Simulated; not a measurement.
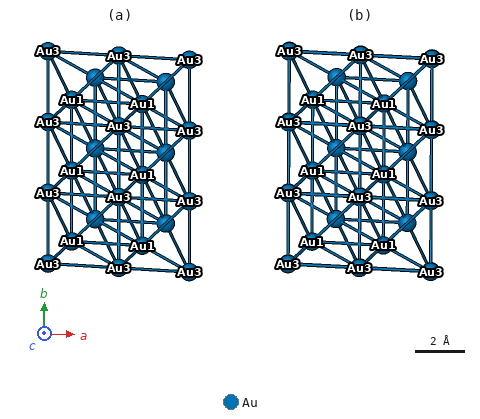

The structure of crystalline Au (set up in Immm) before (left) and after (right) a relaxation, at one scale.

A ball-and-stick model of the reduced cell, repeated 2 × 3 × 1 with one cell outlined, seen along the c axis. Lengths and directions refer to the drawn axes.

Case: film's bulk on the substrate's plane, third vector and atoms relaxed.

Theory: DFT PBE, scalar-relativistic, plane waves, PAW. Settings: plane-wave cutoff 420 eV; k-point mesh 8 × 4 × 23; occupations gaussian; smearing width 0.1 eV; no spin polarisation; cell relaxed at fixed a, b, gamma; force threshold 0.01 eV/Å; at most 50 steps.

Question: What changed between the two?

Answer: No atom moves by more than 0.005 Å relative to the cell. The drawn cell changes as follows: a 2.943 → 2.970 Å (+0.9 %), b 2.943 → 2.951 Å (+0.3 %), c 6.369 → 6.324 Å (−0.7 %), α 100.5° → 100.8°, γ 91.5° → 90.8°; the volume changes by +0.5 %. Among the contacts that change: Au–Au 2.943 → 2.970 Å, Au–Au 2.943 → 2.923 Å, Au–Au 2.997 → 3.012 Å. Within 0.06 Å the space group is Immm at the start and C2/m at the end; at a tighter tolerance it can be lower. The energy falls by 1.2 meV per cell of the calculation in 5 accepted moves (6 points after the start). All forces vanish by symmetry, so only the cell relaxes. Pressure: 2.32 GPa at the start and 1.65 GPa at the end. At 1 point the geometry stayed and the basis and grid were re-selected for the new cell (energy shift of 0.1 meV per cell of the calculation at most each time).

Time and hardware: a run of the PBE cell relaxation behind this (3 atoms in its input) took 18 s of wall time on 8 threads of Intel Xeon Platinum 8488C (Sapphire Rapids), with a peak memory of 0.84 GiB. Command: `dft run input.yaml --threads 8 --pin off --max-ram 20480MiB --backend cpu --events-out ev --progress --plain --runs-dir out`. The host was shared with other jobs. The program was a development build.
